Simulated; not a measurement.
# Single-point calculation, with input and output: GaAs (part 1 of 2)

- system: GaAs (slab, 18 atoms in the cell)
- method: DFT PBE, scalar-relativistic, plane waves, PAW, no spin polarisation

The structure derives from an entry of the Crystallography Open Database. It belongs to a series of runs on one base structure; here: the substrate alone at its places in the stack. Figures and captions count atoms from 1; the log counts them from 0 in places.

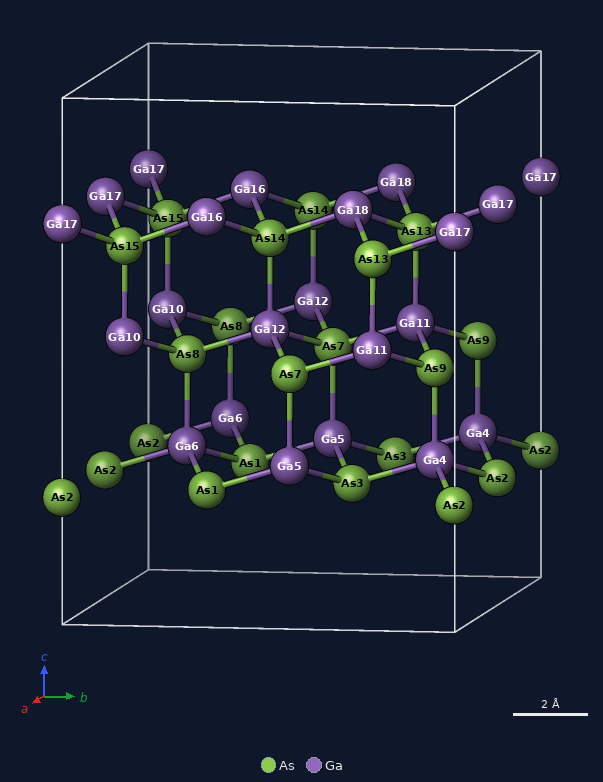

*The structure as given in the input (ball-and-stick view of the 2 × 1 repeat of the cell, with the vacuum cut short, seen slightly off an axis; atoms are numbered from 1 in the order of the input).*

Near neighbours in the crystal (not all of them lie inside the picture): As has 3 Ga at 2.47 to 2.48 Å; Ga has 4 As at 2.47 to 2.56 Å; As has 4 Ga at 2.47 to 2.56 Å; Ga has 3 As at 2.50 to 2.53 Å.

**Key numbers**

```csv
quantity,value
outcome,converged
electrons treated,252
free energy,−77753.2088 eV
"work function, top face",3.64 eV
"work function, bottom face",5.59 eV
Fermi energy,−0.372 eV
gap on the k-point mesh,none (metallic)
work function (upper face),3.64 eV
largest force (length of the vector),0.954 eV/Å
hardware,"4 threads of Intel Xeon Gold (Sapphire Rapids), 32 GiB of memory available, shared host"
wall time,1.7 min (CPU time 6.7 min)
peak memory,4.9 GiB
```

**Input**
```yaml
crystal:
  lattice:
    - [4.0626003623, 0.0, 0.0]
    - [-2.0313001812, 10.5549453575, 0.0]
    - [0.0, 0.0, 28.6874282045]
  atoms:
    - { symbol: As, position: [0.6690771783, 0.3319089123, 0.2579943935] }
    - { symbol: As, position: [-0.0010226469, -0.0016253462, 0.2570223385] }
    - { symbol: As, position: [0.3318823438, 0.6651837506, 0.2579281048] }
    - { symbol: Ga, position: [0.4433939809, 0.8880180916, 0.2851945467] }
    - { symbol: Ga, position: [0.7760703306, 0.5542981672, 0.2856938391] }
    - { symbol: Ga, position: [0.1126245375, 0.2202252363, 0.2852255518] }
    - { symbol: As, position: [0.7734650419, 0.554766955, 0.374837454] }
    - { symbol: As, position: [0.1154403858, 0.2217964422, 0.3743269065] }
    - { symbol: As, position: [0.4427462747, 0.8879298108, 0.3742679312] }
    - { symbol: Ga, position: [0.5605811013, 0.1103162903, 0.4018566884] }
    - { symbol: Ga, position: [0.8866219777, 0.7773488979, 0.4023848712] }
    - { symbol: Ga, position: [0.2176428186, 0.443652119, 0.4027086872] }
    - { symbol: As, position: [0.8798718547, 0.7781242437, 0.4905502981] }
    - { symbol: As, position: [0.2232326364, 0.4439891287, 0.4909858938] }
    - { symbol: As, position: [0.5623666777, 0.1110090648, 0.4899053961] }
    - { symbol: Ga, position: [0.6714965483, 0.3318367525, 0.5225047627] }
    - { symbol: Ga, position: [0.0069268465, 0.0010295832, 0.5219604808] }
    - { symbol: Ga, position: [0.3202235714, 0.6667614824, 0.5225124152] }
basis:
  ecutwfc: 420
kpoints:
  mp_grid: { grid: [9, 4, 1] }
hamiltonian:
  xc: pbe
scf:
  occupations: { method: gaussian, width: 0.1 }
output:
  forces: true
  stress: true
  eigenvalues: true
  write_density: true
  write_potential: true
  elf: true
  volumetric_format: npy
efield:
  axis: 3
  dipole_correction: true
  ramp_width: 0.04
```

Command:
```bash
dft run input.yaml --threads 4 --pin off --max-ram 10240MiB --backend cpu --events-out ev --progress --plain --runs-dir out
```

**The program's output**
```
Engine: dft, x86_64-unknown-linux-gnu
Pseudopotentials: kind: paw
Pseudopotential: As, paw, valence charge 15, recommended cutoff 420 eV (normal), As.paw
Pseudopotential: Ga, paw, valence charge 13, recommended cutoff 420 eV (normal), Ga.paw
Functional definition: PBE
  parameter kappa = 0.804
  parameter beta = 0.06672455060314922
  exchange = pbe_x(kappa = kappa, mu = beta*pi^2/3)
  correlation = pbe_c(beta = beta)
Crystal: 18 atoms, lattice volume = 1230.132 Å³
Basis set: ecut = 420 eV, 24035 PW (Γ), exchange–correlation on 60×144×384 points (8 copies of the dense FFT grid, shifted against one another)
Bands: 152, of which v1, the nominal top of the filled ones, is band 126 counted from 1 (125 counted from 0)
Symmetry: 1 space group operations
Space group: P1 (ITA 1), of the structure as read, at distance tolerance 1.1e-4 Å
k-points: 19 of 36 (time reversal used)
Non-local potential: As, projectors of the file, l = 0: 2, l = 1: 2, l = 2: 3, l = 3: 1
Non-local potential: Ga, projectors of the file, l = 0: 2, l = 1: 2, l = 2: 3, l = 3: 1
PAW form: soft (Blöchl's): semilocal exchange-correlation on the pseudo side does not see the compensation charge
PAW one-centre angular grid: As, 590 points (default); XC on 64 Gauss nodes
PAW one-centre angular grid: Ga, 590 points (default); XC on 64 Gauss nodes
Initial density: superposition of atomic densities (neutral atoms: chi_scale 0, normalization atom), corrected by the library's trained network
Initial wavefunctions: pseudopotential atomic-orbital guess
Functional: x = pbe(κ = 0.804, μ = 0.2195149727645171), c = pbe(β = 0.06672455060314922)
SCF iter   1: F=—  HF=-77753.408256 eV  |F-HF|=—  |Δ(HF+E_count)|=         —  Δρ=3.80e-3  dr2=5.28e0  ethr=1.77e-3  p=0.388 e·Å  D=5.71e-2 V/Å  ΔV_dip=-1.64 eV  dr2_dipole=2.16e0  V_vac-E_F(+/−)=3.69/5.32 eV  ⟨swp⟩=6.4  Hψ=10550  notcnv=0  defer=96
efield: sawtooth ramp at fractional position 0.8698 (placed from the atoms, in the widest stretch of the axis that holds none; the zero of the levels goes with the place), width 0.0400; the density the first Hamiltonian is built on has a dipole p = 0.388 e·Å; the dipole correction subtracts the counter field D = 5.71e-2 V/Å, which shifts the + side's vacuum level by -1.64 eV against the − side's; the planar-averaged density in the ramp window peaks in size at 3.0e-6 e/Å³
preconditioner: auto → LDOS  [insulator: Δε(μ)=0.159 eV  Ē_g=13.788 eV  σ=0.100 eV  W_gap=0.71  n_scr=192 (ndim 8)  ℏωp=13.5 eV  f_vac=0.620  D(μ)=1.30/eV (n_scr^D=2)  ε∞_Penn≈2.0  β→1.0]
SCF iter   2: F=—  HF=-77758.583090 eV  |F-HF|=—  |Δ(HF+E_count)|=    5.17e0  Δρ=2.03e-2  dr2=1.58e2  ethr=1.77e-3  p=1.019 e·Å  D=1.50e-1 V/Å  ΔV_dip=-4.30 eV  dr2_dipole=7.17e1  V_vac-E_F(+/−)=2.23/6.53 eV  ⟨swp⟩=2.9  Hψ=3827  notcnv=0  defer=336  recentre
SCF iter   3: F=—  HF=-77753.263430 eV  |F-HF|=—  |Δ(HF+E_count)|=    5.32e0  Δρ=2.30e-3  dr2=1.95e0  ethr=1.77e-3  p=0.431 e·Å  D=6.34e-2 V/Å  ΔV_dip=-1.82 eV  dr2_dipole=7.94e-1  V_vac-E_F(+/−)=3.64/5.45 eV  ⟨swp⟩=2.7  Hψ=3694  notcnv=0  defer=119
SCF iter   4: F=—  HF=-77753.213240 eV  |F-HF|=—  |Δ(HF+E_count)|=   5.02e-2  Δρ=9.96e-4  dr2=2.08e-1  ethr=7.74e-4  p=0.479 e·Å  D=7.05e-2 V/Å  ΔV_dip=-2.02 eV  dr2_dipole=9.44e-2  V_vac-E_F(+/−)=3.59/5.61 eV  ⟨swp⟩=1.2  Hψ=3332  notcnv=0  defer=295
SCF iter   5: F=—  HF=-77753.208606 eV  |F-HF|=—  |Δ(HF+E_count)|=   4.63e-3  Δρ=3.72e-4  dr2=2.83e-2  ethr=8.25e-5  p=0.471 e·Å  D=6.93e-2 V/Å  ΔV_dip=-1.99 eV  dr2_dipole=1.31e-2  V_vac-E_F(+/−)=3.61/5.59 eV  ⟨swp⟩=1.0  Hψ=2566  notcnv=0  defer=295
SCF iter   6: F=—  HF=-77753.208545 eV  |F-HF|=—  |Δ(HF+E_count)|=   6.16e-5  Δρ=1.54e-4  dr2=2.43e-3  ethr=1.12e-5  p=0.466 e·Å  D=6.85e-2 V/Å  ΔV_dip=-1.97 eV  dr2_dipole=1.11e-3  V_vac-E_F(+/−)=3.62/5.59 eV  ⟨swp⟩=1.0  Hψ=2566  notcnv=0  defer=295
SCF iter   7: F=—  HF=-77753.208513 eV  |F-HF|=—  |Δ(HF+E_count)|=   3.23e-5  Δρ=6.56e-5  dr2=4.52e-4  ethr=9.62e-7  p=0.464 e·Å  D=6.83e-2 V/Å  ΔV_dip=-1.96 eV  dr2_dipole=2.11e-4  V_vac-E_F(+/−)=3.63/5.59 eV  ⟨swp⟩=1.6  Hψ=2644  notcnv=0  defer=295
SCF iter   8: F=—  HF=-77753.208523 eV  |F-HF|=—  |Δ(HF+E_count)|=   1.02e-5  Δρ=1.62e-5  dr2=2.47e-5  ethr=1.79e-7  p=0.463 e·Å  D=6.81e-2 V/Å  ΔV_dip=-1.95 eV  dr2_dipole=1.03e-5  V_vac-E_F(+/−)=3.64/5.59 eV  ⟨swp⟩=2.0  Hψ=2989  notcnv=0  defer=295
SCF iter   9: F=—  HF=-77753.208775 eV  |F-HF|=—  |Δ(HF+E_count)|=   2.53e-4  Δρ=8.10e-6  dr2=6.50e-6  ethr=9.79e-9  p=0.463 e·Å  D=6.80e-2 V/Å  ΔV_dip=-1.95 eV  dr2_dipole=1.76e-6  V_vac-E_F(+/−)=3.64/5.59 eV  ⟨swp⟩=2.0  Hψ=4153  notcnv=0  defer=300
SCF iter  10: F=—  HF=-77753.208776 eV  |F-HF|=—  |Δ(HF+E_count)|=   3.49e-7  Δρ=3.89e-6  dr2=1.20e-6  ethr=2.58e-9  p=0.462 e·Å  D=6.80e-2 V/Å  ΔV_dip=-1.95 eV  dr2_dipole=2.52e-7  V_vac-E_F(+/−)=3.64/5.59 eV  ⟨swp⟩=1.0  Hψ=2582  notcnv=0  defer=302
SCF iter  11: F=—  HF=-77753.208776 eV  |F-HF|=—  |Δ(HF+E_count)|=   1.08e-7  Δρ=1.41e-6  dr2=1.00e-7  ethr=3.97e-11  p=0.462 e·Å  D=6.80e-2 V/Å  ΔV_dip=-1.95 eV  dr2_dipole=7.44e-9  V_vac-E_F(+/−)=3.64/5.59 eV  ⟨swp⟩=18.2  Hψ=24212  notcnv=0
SCF iter  12: F=-77753.208776 eV  HF=-77753.208776 eV  |F-HF|=2.23e-8  |Δ(HF+E_count)|=   2.73e-8  Δρ=6.86e-7  dr2=1.46e-8  ethr=3.97e-11  p=0.462 e·Å  D=6.80e-2 V/Å  ΔV_dip=-1.95 eV  dr2_dipole=6.60e-10  V_vac-E_F(+/−)=3.64/5.59 eV  ⟨swp⟩=11.0  Hψ=18912  notcnv=0
SCF 1 converged in 12 iterations: F = -77753.208776 eV  dr2 = 1.46e-8
  greatest PAW one-centre occupation: 0.999 electrons in one spin orbital (limit 2), on the As atom at site 0 (counted from 0), in its partial waves of l = 2
```

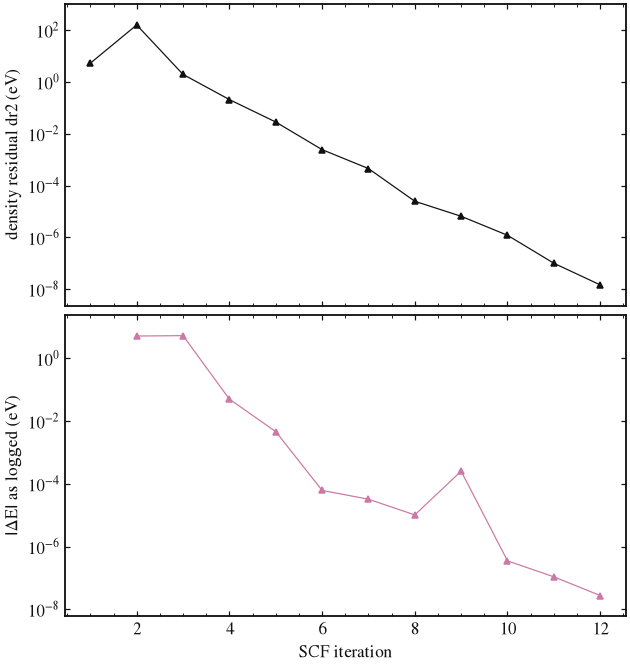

*Convergence of the self-consistent field: density residual dr2 and size of the energy change against the SCF iteration.*

The residual comes down, with one marked jump up, by a factor of about 30, at step 2.

```
SCF converged after 12 iterations
Free energy (F): -77753.208776 eV
Harris-Foulkes:  -77753.208776 eV  (|F-HF|=2.23e-8)
Internal energy: -77753.169487 eV  (E = F + TS)
E sigma→0 (E₀):  -77753.189132 eV
Entropy (-TS):   -0.039289 eV (-2.183 meV/atom)
Fermi energy:    -0.371961 eV
Dipole field:    D = 0.068004 V/Å  (p = 0.462304 e·Å, saw-weighted, corrected)
Work function:   Φ+ = 3.6406 eV   Φ− = 5.5915 eV
Levels:          The Fermi level and band energies are counted from a zero that moves with the ramp; work functions are not
--- Per-component energies (eV) ---
  E_band       = -4946.669571
  E_kinetic    = 1953.241408
  E_local      = -316010.697850  (includes V_loc(G=0)·N_el)
  E_nonlocal   = -2221.223072
  E_hartree    = 157074.528739
  E_xc         = -1326.103721
  E_vxc        = -1222.306548  (∫ρ·V_xc dr)
  E_paw        = -34405.976029  (= ΣΔE_a)
  E_vpaw       = -1595.779658  (= ΣTr[D̂ρ^β])
  E_aug_tail   = -0.000990  (compensation charges beyond the density's cutoff)
  E_efield     = 0.015719  (sawtooth field / dipole correction)
  E_vefield    = 1.033318  (∫n·V_field dr)
  E_ewald      = 117183.046309
  E_smearing   = -0.039289  (= −TS)
  E_closure    = 0.000000  (closes the sum)
  Σ components = -77753.208776   (vs F -77753.208776, Δ=0.00e0)
--- Forces (eV/Å), atoms counted from 1 ---
  atom   1  As    -0.02941856     0.03514047     0.04660992
  atom   2  As     0.00106411     0.03034482     0.06804399
  atom   3  As    -0.00137285     0.02463356     0.05476178
  atom   4  Ga     0.00548229    -0.02969464    -0.22973872
  atom   5  Ga     0.01109934    -0.02922011    -0.21810092
  atom   6  Ga     0.01107063    -0.02836393    -0.22073734
  atom   7  As     0.00805609     0.00484510     0.24061864
  atom   8  As    -0.00033214     0.00512233     0.24495499
  atom   9  As    -0.01104104     0.01210208     0.24999082
  atom  10  Ga    -0.03029678    -0.00471209    -0.32236975
  atom  11  Ga     0.02098931    -0.01507176    -0.31588707
  atom  12  Ga     0.01441258    -0.00393354    -0.31029933
  atom  13  As    -0.05113421    -0.00696046     0.95079061
  atom  14  As     0.07574301     0.00006893     0.93048578
  atom  15  As    -0.02520055    -0.00122937     0.95320628
  atom  16  Ga    -0.09194914     0.05247724    -0.71046741
  atom  17  Ga    -0.00722356    -0.04741109    -0.69535704
  atom  18  Ga     0.10005200     0.00186112    -0.71651155
  max |Σ_I F_I| component: 6.33e-6 eV/Å
--- Stress (GPa, compression-positive) ---
       -0.336046      -0.007051       0.004793
       -0.007051      -0.333799      -0.012345
        0.004793      -0.012345       0.106078
  P = ⅓ Tr σ = -0.1879 GPa (-1.879 kbar)
--- Band table (eV; the first three rows and the last of 19) ---
  k-point 0: bands = ["-36.0796", "-36.0727", "-36.0696", "-36.0620", "-36.0602", "-36.0547", "-36.0534", "-36.0522", "-36.0497", "-36.0243", "-36.0236", "-36.0175", "-36.0169", "-36.0140", "-36.0133", "-35.6917", "-35.6892", "-35.6882", "-35.6845", "-35.6837", "-35.6824", "-35.6810", "-35.6809", "-35.6800", "-35.6752", "-35.6743", "-35.6729", "-35.6719", "-35.6716", "-35.6707", "-34.9321", "-34.9317", "-34.9286", "-34.9283", "-34.9201", "-34.9196", "-34.9163", "-34.9155", "-34.9138", "-34.9129", "-34.9110", "-34.9094", "-34.9022", "-34.9006", "-34.8981", "-15.5809", "-15.5780", "-15.5677", "-15.5341", "-15.5327", "-15.5249", "-15.5226", "-15.5220", "-15.5216", "-15.4687", "-15.4664", "-15.4586", "-15.4585", "-15.4407", "-15.4391", "-15.3589", "-15.3478", "-15.3475", "-15.3020", "-15.3017", "-15.2743", "-15.2739", "-15.2691", "-15.2682", "-15.2327", "-15.2319", "-15.2250", "-15.2249", "-15.2107", "-15.2093", "-14.6850", "-14.6750", "-14.6724", "-14.6295", "-14.6278", "-14.6054", "-14.6036", "-14.5999", "-14.5970", "-14.5631", "-14.5608", "-14.5547", "-14.5542", "-14.5418", "-14.5390", "-12.7437", "-12.0348", "-11.8429", "-11.8328", "-11.2394", "-11.2348", "-11.1194", "-10.3020", "-10.2981", "-6.6211", "-6.6071", "-6.1786", "-5.8938", "-5.8848", "-5.1687", "-5.1507", "-4.2417", "-3.7348", "-3.7245", "-2.6124", "-2.5937", "-2.5228", "-2.5078", "-1.9964", "-1.9817", "-1.8973", "-1.5085", "-1.5037", "-1.2217", "-1.2154", "-1.0184", "-1.0062", "-1.0007", "-0.9924", "-0.2128", "-0.2013", "-0.1296", "-0.1111", "0.2157", "0.4644", "1.0417", "1.2990", "1.3237", "1.3410", "1.7735", "1.7908", "2.1663", "2.1745", "2.9051", "2.9260", "3.1796", "3.4339", "3.4411", "3.9436", "3.9488", "4.0279", "4.1003", "4.1187", "4.4188", "4.4364", "4.5446", "4.6092"]
```
